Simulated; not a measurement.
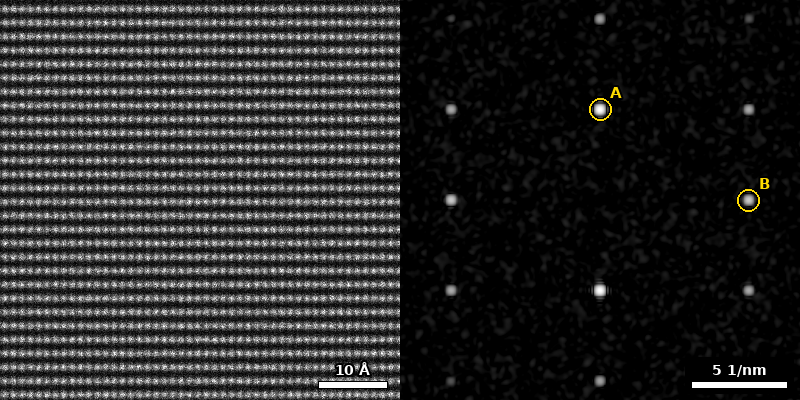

Z-contrast image of Cu (P6_3/mmc, No. 194) along [210]. The image is simulated as a sum over atoms of Z^1.7, blurred by a 0.88 Å probe (no channelling). The probe carries 15 % of its weight in a tail 2.5 times as wide. Shot noise was added. Structure used: coordinates from a relaxation with DFT PBEsol, scalar-relativistic, plane waves, PAW.

The right panel is the modulus of the image's Fourier transform on a logarithmic scale.

a = 2.515 Å, b = 2.515 Å, c = 8.265 Å, α = 90.00°, β = 90.00°, γ = 120.00°

### Index the marked spots and give their plane spacings (the zone axis points at the viewer; indices equivalent by symmetry, or all signs reversed, are as good).

A: (0 0 -4), d = 2.07 Å; B: (1 -2 0), d = 1.26 Å. A and B enclose 90°, and every spot obeys the zone law hu + kv + lw = 0 for [210].

The PBEsol cell relaxation behind this (4 atoms in its input) needed 1.8 min of wall time on one thread (processor not recorded). The program was a development build.
